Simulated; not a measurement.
**Nudged elastic band, with input and output: Si₁₆C₁₆N (part 2 of 4)**

Si₁₆C₁₆N (defect cell, 33 atoms in the cell); DFT PBE, scalar-relativistic, plane waves, PAW, spin-polarised; cutoff 420 eV, 2×2×2 k-mesh, Gaussian smearing of 0.02 eV, collinear spins. The structure derives from a Materials Project entry. It belongs to a series of runs on one base structure; here: climbing-image band for the jump of N by 0.96 A.

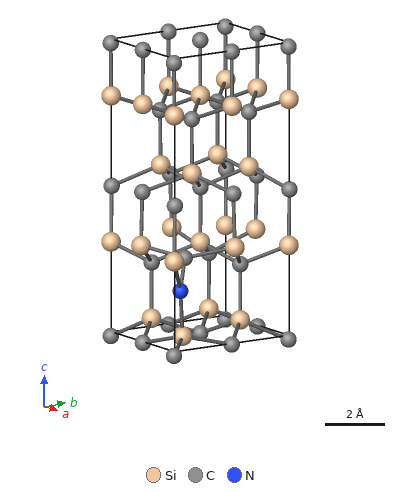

The input geometry (ball-and-stick view of the cell of the calculation, seen slightly off an axis). An atom can appear more than once, as a periodic image.

**The program's output, continued**
```
NEB image 2
preconditioner: auto → Resta (q_TF=auto, 2.338 Å⁻¹)  ε∞=4.2  [insulator: Δε(μ)=0.052 eV  Ē_g=13.005 eV  σ=0.020 eV  W_gap=0.56  n_scr=66 (ndim 8)  ℏωp=23.4 eV  f_vac=0.000  D(μ)=9.42/eV (n_scr^D=66)  ε∞_Penn≈4.2]
spin=Collinear: Resta preconditioning applied to the charge; magnetization (m = ρ↑ − ρ↓) channel mixes plain (no charge-response kernel on spin).
spin-set hold released at iteration 7 (site moments contracting): the magnetisation degrees of freedom join the quasi-Newton model from the next iteration; the mixer history was flushed
SCF 4 converged in 14 iterations: F = -14570.725026 eV  dr2 = 2.24e-10
NEB image 3
preconditioner: auto → Kerker (q_TF=auto, 2.338 Å⁻¹)  [metal: Δε(μ)=0.010 eV  Ē_g=12.976 eV  σ=0.020 eV  W_gap=0.26  n_scr=66 (ndim 8)  ℏωp=23.4 eV  f_vac=0.000  D(μ)=8.96/eV (n_scr^D=54)]
spin=Collinear: Kerker preconditioning applied to the charge; magnetization (m = ρ↑ − ρ↓) channel mixes plain (no charge-response kernel on spin).
spin-set hold released at iteration 13 (site moments contracting): the magnetisation degrees of freedom join the quasi-Newton model from the next iteration; the mixer history was flushed
SCF 5 converged in 21 iterations: F = -14572.093219 eV  dr2 = 4.06e-10
NEB iter   1: max|band force component| = 1.736e1 eV/Å  barrier→ = 2.5782 eV  barrier← = 2.5782 eV  Δτ_max = 0.1091 Å  (77 SCF iters)
  M     (μB):  +0.5000  +0.2500  +0.2501  +0.2500  +0.5000
  M_abs (μB):   0.5289   0.2773   0.2939   0.2767   0.5289
NEB image 1
Initial density: handed on by an earlier stage of this run
Starting moments: Σ|m| = 0.44 μB on 11 of 33 sites; this step starts from the density that it was given
Initial wavefunctions: those handed on with the density
preconditioner: auto → Resta (q_TF=auto, 2.338 Å⁻¹)  ε∞=4.8  [insulator: Δε(μ)=0.040 eV  Ē_g=12.050 eV  σ=0.020 eV  W_gap=0.52  n_scr=66 (ndim 8)  ℏωp=23.4 eV  f_vac=0.000  D(μ)=9.21/eV (n_scr^D=66)  ε∞_Penn≈4.8]
spin=Collinear: Resta preconditioning applied to the charge; magnetization (m = ρ↑ − ρ↓) channel mixes plain (no charge-response kernel on spin).
preconditioner: auto → Kerker (q_TF=auto, 2.338 Å⁻¹)  [metal: Δε(μ)=0.008 eV  Ē_g=12.054 eV  σ=0.020 eV  W_gap=0.23  n_scr=66 (ndim 8)  ℏωp=23.4 eV  f_vac=0.000  D(μ)=8.41/eV (n_scr^D=54)]
spin=Collinear: Kerker preconditioning applied to the charge; magnetization (m = ρ↑ − ρ↓) channel mixes plain (no charge-response kernel on spin).
SCF 6 converged in 10 iterations: F = -14572.884737 eV  dr2 = 3.94e-8
NEB image 2
preconditioner: auto → Resta (q_TF=auto, 2.338 Å⁻¹)  ε∞=4.8  [insulator: Δε(μ)=0.039 eV  Ē_g=12.041 eV  σ=0.020 eV  W_gap=0.56  n_scr=66 (ndim 8)  ℏωp=23.4 eV  f_vac=0.000  D(μ)=9.15/eV (n_scr^D=66)  ε∞_Penn≈4.8]
spin=Collinear: Resta preconditioning applied to the charge; magnetization (m = ρ↑ − ρ↓) channel mixes plain (no charge-response kernel on spin).
preconditioner: auto → Kerker (q_TF=auto, 2.338 Å⁻¹)  [metal: Δε(μ)=0.013 eV  Ē_g=12.046 eV  σ=0.020 eV  W_gap=0.34  n_scr=66 (ndim 8)  ℏωp=23.4 eV  f_vac=0.000  D(μ)=8.76/eV (n_scr^D=54)]
spin=Collinear: Kerker preconditioning applied to the charge; magnetization (m = ρ↑ − ρ↓) channel mixes plain (no charge-response kernel on spin).
SCF 7 converged in 11 iterations: F = -14572.516472 eV  dr2 = 1.91e-8
NEB image 3
preconditioner: auto → Resta (q_TF=auto, 2.338 Å⁻¹)  ε∞=4.8  [insulator: Δε(μ)=0.040 eV  Ē_g=12.050 eV  σ=0.020 eV  W_gap=0.56  n_scr=66 (ndim 8)  ℏωp=23.4 eV  f_vac=0.000  D(μ)=9.50/eV (n_scr^D=66)  ε∞_Penn≈4.8]
spin=Collinear: Resta preconditioning applied to the charge; magnetization (m = ρ↑ − ρ↓) channel mixes plain (no charge-response kernel on spin).
preconditioner: auto → Kerker (q_TF=auto, 2.338 Å⁻¹)  [metal: Δε(μ)=0.005 eV  Ē_g=12.054 eV  σ=0.020 eV  W_gap=0.13  n_scr=66 (ndim 8)  ℏωp=23.4 eV  f_vac=0.000  D(μ)=8.58/eV (n_scr^D=54)]
spin=Collinear: Kerker preconditioning applied to the charge; magnetization (m = ρ↑ − ρ↓) channel mixes plain (no charge-response kernel on spin).
SCF 8 converged in 10 iterations: F = -14572.881087 eV  dr2 = 3.86e-8
NEB iter   2: max|band force component| = 3.261e0 eV/Å  barrier→ = 0.7867 eV  barrier← = 0.7867 eV  Δτ_max = 0.0723 Å  (31 SCF iters)
[... from here on the SCF iterations and repeated set-up lines of each step are left out, up to the last step ...]
NEB image 1
SCF 9 converged in 11 iterations: F = -14573.039521 eV  dr2 = 1.97e-10
NEB image 2
SCF 10 converged in 10 iterations: F = -14572.773905 eV  dr2 = 7.39e-11
NEB image 3
SCF 11 converged in 11 iterations: F = -14573.035323 eV  dr2 = 1.80e-10
NEB iter   3: max|band force component| = 1.381e0 eV/Å  barrier→ = 0.5293 eV  barrier← = 0.5293 eV  Δτ_max = 0.1125 Å  (32 SCF iters)
NEB image 1
SCF 12 converged in 13 iterations: F = -14573.110047 eV  dr2 = 9.39e-11
NEB image 2
SCF 13 converged in 107 iterations: F = -14572.932544 eV  dr2 = 1.35e-10
NEB image 3
SCF 14 converged in 11 iterations: F = -14573.105879 eV  dr2 = 1.31e-8
NEB iter   4: max|band force component| = 5.580e-1 eV/Å  barrier→ = 0.3707 eV  barrier← = 0.3707 eV  Δτ_max = 0.0660 Å  (131 SCF iters)
NEB image 1
SCF 15 converged in 8 iterations: F = -14573.113424 eV  dr2 = 2.45e-9
NEB image 2
SCF 16 converged in 8 iterations: F = -14572.959069 eV  dr2 = 3.30e-9
NEB image 3
SCF 17 converged in 8 iterations: F = -14573.109291 eV  dr2 = 2.47e-9
NEB iter   5: max|band force component| = 5.664e-1 eV/Å  barrier→ = 0.3441 eV  barrier← = 0.3441 eV  Δτ_max = 0.0223 Å  (24 SCF iters)
NEB image 1
SCF 18 converged in 8 iterations: F = -14573.120428 eV  dr2 = 5.64e-10
NEB image 2
SCF 19 converged in 7 iterations: F = -14572.968377 eV  dr2 = 1.30e-8
NEB image 3
SCF 20 converged in 8 iterations: F = -14573.116085 eV  dr2 = 5.54e-10
NEB iter   6: max|band force component| = 3.828e-1 eV/Å  barrier→ = 0.3348 eV  barrier← = 0.3348 eV  CI = image 2  Δτ_max = 0.0075 Å  (23 SCF iters)
NEB image 1
SCF 21 converged in 8 iterations: F = -14573.123821 eV  dr2 = 2.07e-10
NEB image 2
SCF 22 converged in 6 iterations: F = -14572.971026 eV  dr2 = 1.56e-8
NEB image 3
SCF 23 converged in 8 iterations: F = -14573.119593 eV  dr2 = 1.87e-10
NEB iter   7: max|band force component| = 1.700e-1 eV/Å  barrier→ = 0.3322 eV  barrier← = 0.3322 eV  CI = image 2  Δτ_max = 0.0065 Å  (22 SCF iters)
  M     (μB):  +0.5000  +0.4957  +0.7500  +0.4969  +0.5000
  M_abs (μB):   0.5289   0.5313   0.8121   0.5327   0.5289
NEB image 1
preconditioner: auto → Resta (q_TF=auto, 2.338 Å⁻¹)  ε∞=4.8  [insulator: Δε(μ)=0.051 eV  Ē_g=12.048 eV  σ=0.020 eV  W_gap=0.93  n_scr=66 (ndim 8)  ℏωp=23.4 eV  f_vac=0.000  D(μ)=1.50/eV (n_scr^D=2)  ε∞_Penn≈4.8]
spin=Collinear: Resta preconditioning applied to the charge; magnetization (m = ρ↑ − ρ↓) channel mixes plain (no charge-response kernel on spin).
SCF 24 converged in 8 iterations: F = -14573.124679 eV  dr2 = 1.42e-10
NEB image 2
preconditioner: auto → Resta (q_TF=auto, 2.338 Å⁻¹)  ε∞=4.8  [insulator: Δε(μ)=0.281 eV  Ē_g=12.036 eV  σ=0.020 eV  W_gap=1.00  n_scr=66 (ndim 8)  ℏωp=23.4 eV  f_vac=0.000  D(μ)=0.00/eV (n_scr^D=0)  ε∞_Penn≈4.8]
spin=Collinear: Resta preconditioning applied to the charge; magnetization (m = ρ↑ − ρ↓) channel mixes plain (no charge-response kernel on spin).
SCF 25 converged in 6 iterations: F = -14572.971477 eV  dr2 = 5.62e-9
NEB image 3
preconditioner: auto → Resta (q_TF=auto, 2.338 Å⁻¹)  ε∞=4.8  [insulator: Δε(μ)=0.055 eV  Ē_g=12.048 eV  σ=0.020 eV  W_gap=0.95  n_scr=66 (ndim 8)  ℏωp=23.4 eV  f_vac=0.000  D(μ)=1.16/eV (n_scr^D=2)  ε∞_Penn≈4.8]
spin=Collinear: Resta preconditioning applied to the charge; magnetization (m = ρ↑ − ρ↓) channel mixes plain (no charge-response kernel on spin).
SCF 26 converged in 8 iterations: F = -14573.120596 eV  dr2 = 5.82e-11
NEB image 1
NSCF: frozen V_eff on 8 k-points
NEB image 3
NSCF: frozen V_eff on 8 k-points
NEB image 2
NSCF: frozen V_eff on 8 k-points
the band table was solved once a step of the walk had ended and its energy, with any forces and stress, was formed, with the checks that follow a solve (7023 applications of the Hamiltonian). They found nothing against the state; the energy, forces and stress were not computed again (output.eigenvalues in the input reference)
NEB iter   8: max|band force component| = 2.140e-2 eV/Å  barrier→ = 0.3317 eV  barrier← = 0.3317 eV  CI = image 2  Δτ_max = 0.0000 Å  (22 SCF iters)
  M     (μB):  +0.5000  +0.4911  +0.7500  +0.4938  +0.5000
  M_abs (μB):   0.5289   0.5264   0.8117   0.5293   0.5289
NEB image 0, for a test of the images' electronic states
Initial wavefunctions: pseudopotential atomic-orbital guess (no wavefunctions were taken with the density)
preconditioner: auto → Resta (q_TF=auto, 2.338 Å⁻¹)  ε∞=4.7  [insulator: Δε(μ)=0.088 eV  Ē_g=12.075 eV  σ=0.020 eV  W_gap=1.00  n_scr=66 (ndim 8)  ℏωp=23.4 eV  f_vac=0.000  D(μ)=0.07/eV (n_scr^D=0)  ε∞_Penn≈4.7]
spin=Collinear: Resta preconditioning applied to the charge; magnetization (m = ρ↑ − ρ↓) channel mixes plain (no charge-response kernel on spin).
SCF 27 converged in 10 iterations: F = -14573.303202 eV  dr2 = 3.89e-10
NEB image 2, for a test of the images' electronic states
preconditioner: auto → Resta (q_TF=auto, 2.338 Å⁻¹)  ε∞=4.8  [insulator: Δε(μ)=0.040 eV  Ē_g=12.038 eV  σ=0.020 eV  W_gap=0.53  n_scr=66 (ndim 8)  ℏωp=23.4 eV  f_vac=0.000  D(μ)=9.24/eV (n_scr^D=66)  ε∞_Penn≈4.8]
spin=Collinear: Resta preconditioning applied to the charge; magnetization (m = ρ↑ − ρ↓) channel mixes plain (no charge-response kernel on spin).
preconditioner: auto → Kerker (q_TF=auto, 2.338 Å⁻¹)  [metal: Δε(μ)=0.019 eV  Ē_g=12.038 eV  σ=0.020 eV  W_gap=0.50  n_scr=66 (ndim 8)  ℏωp=23.4 eV  f_vac=0.000  D(μ)=9.17/eV (n_scr^D=66)]
spin=Collinear: Kerker preconditioning applied to the charge; magnetization (m = ρ↑ − ρ↓) channel mixes plain (no charge-response kernel on spin).
SCF 28 converged in 11 iterations: F = -14572.971477 eV  dr2 = 1.00e-8
NEB image 2, for a test of the images' electronic states
preconditioner: auto → Resta (q_TF=auto, 2.338 Å⁻¹)  ε∞=4.8  [insulator: Δε(μ)=0.037 eV  Ē_g=12.039 eV  σ=0.020 eV  W_gap=0.51  n_scr=66 (ndim 8)  ℏωp=23.4 eV  f_vac=0.000  D(μ)=9.24/eV (n_scr^D=66)  ε∞_Penn≈4.8]
spin=Collinear: Resta preconditioning applied to the charge; magnetization (m = ρ↑ − ρ↓) channel mixes plain (no charge-response kernel on spin).
preconditioner: auto → Kerker (q_TF=auto, 2.338 Å⁻¹)  [metal: Δε(μ)=0.019 eV  Ē_g=12.038 eV  σ=0.020 eV  W_gap=0.49  n_scr=66 (ndim 8)  ℏωp=23.4 eV  f_vac=0.000  D(μ)=9.31/eV (n_scr^D=66)]
spin=Collinear: Kerker preconditioning applied to the charge; magnetization (m = ρ↑ − ρ↓) channel mixes plain (no charge-response kernel on spin).
SCF 29 converged in 11 iterations: F = -14572.971477 eV  dr2 = 9.38e-9
NEB image 4, for a test of the images' electronic states
iter 1 solved again at ethr=8.46e-4 eV; its pass at ethr=3.10e-3 eV (dr2=1.13e0 eV) is discarded
SCF iter   1: F=—  HF=-14573.620511 eV  |F-HF|=—  |Δ(HF+E_count)|=         —  Δρ=1.04e-2 (↑9.66e-3 ↓1.04e-2)  dr2=1.13e0  dr2_m=1.37e-2  M=0.500 μB ∫|m|=0.525 μB  β_m=0.30  ethr=8.46e-4  ⟨swp⟩=3.6  Hψ=9604  notcnv=0
preconditioner: auto → Resta (q_TF=auto, 2.338 Å⁻¹)  ε∞=4.7  [insulator: Δε(μ)=0.085 eV  Ē_g=12.075 eV  σ=0.020 eV  W_gap=1.00  n_scr=66 (ndim 8)  ℏωp=23.4 eV  f_vac=0.000  D(μ)=0.09/eV (n_scr^D=0)  ε∞_Penn≈4.7]
spin=Collinear: Resta preconditioning applied to the charge; magnetization (m = ρ↑ − ρ↓) channel mixes plain (no charge-response kernel on spin).
SCF iter   2: F=—  HF=-14573.420842 eV  |F-HF|=—  |Δ(HF+E_count)|=   2.00e-1  Δρ=6.49e-3 (↑6.31e-3 ↓6.49e-3)  dr2=4.30e-1  dr2_m=6.91e-3  M=0.500 μB ∫|m|=0.525 μB  β_m=0.52  ethr=8.46e-4  ⟨swp⟩=2.0  Hψ=1998  notcnv=0
SCF iter   3: F=—  HF=-14573.306033 eV  |F-HF|=—  |Δ(HF+E_count)|=   1.15e-1  Δρ=1.74e-3 (↑1.65e-3 ↓1.74e-3)  dr2=2.63e-2  dr2_m=7.01e-4  M=0.500 μB ∫|m|=0.527 μB  β_m=0.57  ethr=3.24e-4  ⟨swp⟩=3.0  Hψ=3201  notcnv=0  defer=233
SCF iter   4: F=—  HF=-14573.302701 eV  |F-HF|=—  |Δ(HF+E_count)|=   3.33e-3  Δρ=4.93e-4 (↑4.93e-4 ↓4.64e-4)  dr2=1.58e-3  dr2_m=5.15e-5  M=0.500 μB ∫|m|=0.528 μB  β_m=0.73  ethr=1.97e-5  ⟨swp⟩=2.1  Hψ=2642  notcnv=0  defer=336
SCF iter   5: F=—  HF=-14573.303007 eV  |F-HF|=—  |Δ(HF+E_count)|=   3.06e-4  Δρ=9.90e-5 (↑9.06e-5 ↓9.90e-5)  dr2=9.28e-5  dr2_m=3.39e-6  M=0.500 μB ∫|m|=0.528 μB  β_m=0.75  ethr=1.19e-6  ⟨swp⟩=2.0  Hψ=2259  notcnv=0  defer=336
SCF iter   6: F=—  HF=-14573.303196 eV  |F-HF|=—  |Δ(HF+E_count)|=   1.89e-4  Δρ=2.89e-5 (↑2.89e-5 ↓2.61e-5)  dr2=6.11e-6  dr2_m=4.39e-7  M=0.500 μB ∫|m|=0.528 μB  β_m=0.88  ethr=6.98e-8  ⟨swp⟩=2.0  Hψ=2260  notcnv=0  defer=336
SCF iter   7: F=—  HF=-14573.303201 eV  |F-HF|=—  |Δ(HF+E_count)|=   5.23e-6  Δρ=7.89e-6 (↑6.53e-6 ↓7.89e-6)  dr2=6.42e-7  dr2_m=2.62e-8  M=0.500 μB ∫|m|=0.528 μB  β_m=0.87  ethr=4.60e-9  ⟨swp⟩=2.0  Hψ=2259  notcnv=0  defer=336
iter 8 did not close the SCF: its close was put off for a magnetic moment that had not settled (scf_convergence_deferred on its scf_iter line)
SCF iter   8: F=-14573.303202 eV  HF=-14573.303202 eV  |F-HF|=2.52e-9  |Δ(HF+E_count)|=   1.39e-7  Δρ=2.07e-6 (↑1.96e-6 ↓2.07e-6)  dr2=4.39e-8  dr2_m=3.07e-9  M=0.500 μB ∫|m|=0.528 μB  β_m=0.89  ethr=7.52e-11  ⟨swp⟩=4.1  Hψ=4722  notcnv=0
iter 9 did not close the SCF: its close was put off for a magnetic moment that had not settled (scf_convergence_deferred on its scf_iter line)
SCF iter   9: F=-14573.303202 eV  HF=-14573.303202 eV  |F-HF|=3.75e-10  |Δ(HF+E_count)|=   1.56e-8  Δρ=5.86e-7 (↑5.86e-7 ↓5.61e-7)  dr2=2.95e-9  dr2_m=3.57e-10  M=0.500 μB ∫|m|=0.528 μB  β_m=0.91  ethr=3.30e-11  ⟨swp⟩=1.2  Hψ=3962  notcnv=0
SCF iter  10: F=-14573.303202 eV  HF=-14573.303202 eV  |F-HF|=1.64e-10  |Δ(HF+E_count)|=   1.67e-9  Δρ=2.05e-7 (↑2.05e-7 ↓2.03e-7)  dr2=4.34e-10  dr2_m=3.95e-11  M=0.500 μB ∫|m|=0.528 μB  ethr=2.22e-12  ⟨swp⟩=1.0  Hψ=3923  notcnv=0
SCF 30 converged in 10 iterations: F = -14573.303202 eV  dr2 = 4.34e-10
```

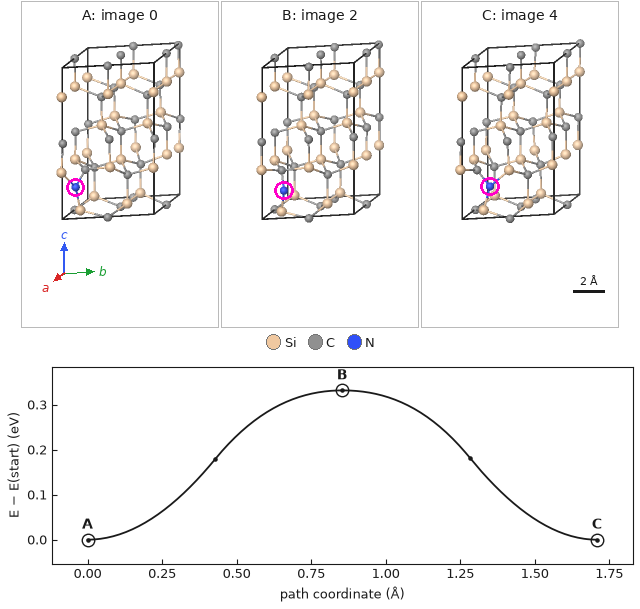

Images of the last band (counted from 0; ball-and-stick, simulation cell, seen slightly off an axis), with the moving atom and its periodic copies ringed, above the energy along the path; the line is a cubic interpolation that uses the forces. The highest image is number 2, 0.332 eV above the start and 0.332 eV above the end (the climbing image); start and end have the same energy. The path is 1.71 Å long, and N33 moves most (0.96 Å). The band converged in 8 iterations.

```
electronic states of the nudged elastic band's images, tested at iteration 8, where its forces meet neb.f_tol (images are counted from 0 at the initial end point): SCFs from a neighbouring image's density for 0, 2, 4. They reached no lower state, which does not show that none exists. In this run the tests took 42 SCF iterations
SCF converged after 6 iterations
Magnetization: 0.7500 μB (66.8750 up, 66.1250 down)
Absolute magnetization: 0.8117 μB (∫|ρ↑−ρ↓|, with the PAW one-centre terms)
Spin contamination: 0.0041 ħ² per cell (⟨S²⟩ above its minimum at these occupations)
Per-site moments (μB) at R_I (Å): [(0.0003571950991534213, 0.7802588319169464), (0.00042914926732178925, 0.6804555151570215), (0.0003593876429895098, 0.7802563402370465), (0.00015230093904315586, 0.7778225836395781), (-0.00017822465965311056, 0.7777836080164059), (3.958402882464772e-5, 0.7789996529060743), (0.0039635500265079926, 0.7549556139534536), (3.89147044343421e-5, 0.7790008456819687), (-1.1817720711504445e-5, 0.7826012624335148), (0.010537579829388636, 0.7703868553931191), (0.0013983596675474612, 0.7619130249257431), (0.010528571357375624, 0.7705487857627605), (1.074777712434499e-5, 0.7785284074188105), (0.002722898561060737, 0.7611425180429308), (0.0001233780906995778, 0.7642065786488945), (0.002710879741531733, 0.7610303121424069), (0.008378650116717103, 0.7759187760929431), (0.035963597011607416, 0.563812386754492), (0.008319019836162221, 0.7760219876510673), (0.00014211182631020783, 0.7855963093790426), (-0.00025809779521819863, 0.7777836080164059), (1.9477880997865077e-5, 0.7790911451288328), (0.013716368598670075, 0.7549556139534536), (1.6512480877991954e-5, 0.7790928924285063), (0.014587413868254372, 0.767529602178758), (0.0006269429655110427, 0.7685247576890412), (0.014437979386686412, 0.7674590403075742), (-0.00023934522456698875, 0.7806845794466428), (0.02407001820479016, 0.7610303121424069), (8.883932797999177e-5, 0.7608334877867109), (0.024226380809708074, 0.7611425180429308), (-0.0004539043326637832, 0.7802563402370465), (0.18702057184804338, 0.563812386754492)]
Free energy (F): -14572.971477 eV
Harris-Foulkes:  -14572.971477 eV  (|F-HF|=2.94e-9)
Internal energy: -14572.971477 eV  (E = F + TS)
E sigma→0 (E₀):  -14572.971477 eV
Fermi energy:    10.560007 eV
--- Per-component energies (eV) ---
  E_band       = 472.096903
  E_kinetic    = 2316.588416
  E_local      = -1965.953939  (includes V_loc(G=0)·N_el)
  E_nonlocal   = 877.214720
  E_hartree    = 620.507914
  E_xc         = -1750.213579
  E_vxc        = -1829.045534  (∫ρ·V_xc dr)
  E_paw        = -9921.710807  (= ΣΔE_a)
  E_vpaw       = -167.722678  (= ΣTr[D̂ρ^β])
  E_aug_tail   = 0.000301  (compensation charges beyond the density's cutoff)
  E_ewald      = -4749.404502
  E_smearing   = -0.000000  (= −TS)
  E_closure    = -0.000000  (closes the sum)
  Σ components = -14572.971477   (vs F -14572.971477, Δ=0.00e0)
--- Forces (eV/Å), atoms counted from 1 ---
  atom   1  Si    -0.00429653     0.00118130    -0.00891478
  atom   2  Si    -0.00008240     0.02140400     0.00222577
  atom   3  Si     0.00436704     0.00114711    -0.00893095
  atom   4  Si    -0.00004506     0.00011128    -0.00884221
  atom   5  Si    -0.00000452     0.00377366     0.01176777
  atom   6  Si     0.00443237    -0.00215652     0.00672040
  atom   7  Si     0.00007640     0.00213659     0.01930618
  atom   8  Si    -0.00444332    -0.00218551     0.00671621
  atom   9  Si     0.00004912    -0.00153157    -0.00675991
  atom  10  Si    -0.01463568    -0.00532174    -0.01523142
  atom  11  Si     0.00003347     0.00872429    -0.01300406
  atom  12  Si     0.01498044    -0.00565356    -0.01484840
  atom  13  Si    -0.00001495    -0.00792573     0.00208178
  atom  14  Si     0.00687479     0.01002442     0.00308913
  atom  15  Si     0.00002617    -0.01270880     0.00226797
  atom  16  Si    -0.00679657     0.01000183     0.00296371
  atom  17  C     -0.00452186    -0.00154436     0.00531532
  atom  18  C     -0.00087079     0.00084544    -0.00052410
  atom  19  C      0.00450687    -0.00160488     0.00542016
  atom  20  C     -0.00010831     0.00870647     0.00187036
  atom  21  C      0.00002877    -0.00498419    -0.00004577
  atom  22  C     -0.00387169    -0.00151867    -0.00027276
  atom  23  C     -0.00006705    -0.00104971    -0.00019712
  atom  24  C      0.00387477    -0.00152196    -0.00019623
  atom  25  C     -0.00346270     0.00437268    -0.00340793
  atom  26  C     -0.00003412    -0.00213690    -0.00422030
  atom  27  C      0.00335404     0.00432247    -0.00329733
  atom  28  C      0.00003140    -0.00330137    -0.01284285
  atom  29  C      0.01342171    -0.00326645     0.01489771
  atom  30  C     -0.00005092    -0.00276631     0.00285941
  atom  31  C     -0.01337291    -0.00314197     0.01469451
  atom  32  C      0.00003044    -0.00111296     0.00239979
  atom  33  N      0.00059067    -0.01131269    -0.00307622
  max |Σ_I F_I| component: 1.62e-5 eV/Å
--- Band table (eV; the first three rows and the last of 16) ---
```

Cost: the PBE path search behind this (33 atoms in its input) took 9.3 min of wall time on 4 threads of virtual AMD Turin (Zen 5), with a peak memory of 2.7 GiB. Command: `dft run input.yaml --threads 4 --pin off --max-ram 10240MiB --backend cpu --events-out ev --progress --plain --runs-dir out`. The host was shared, so the time is rough. The program was a development build.
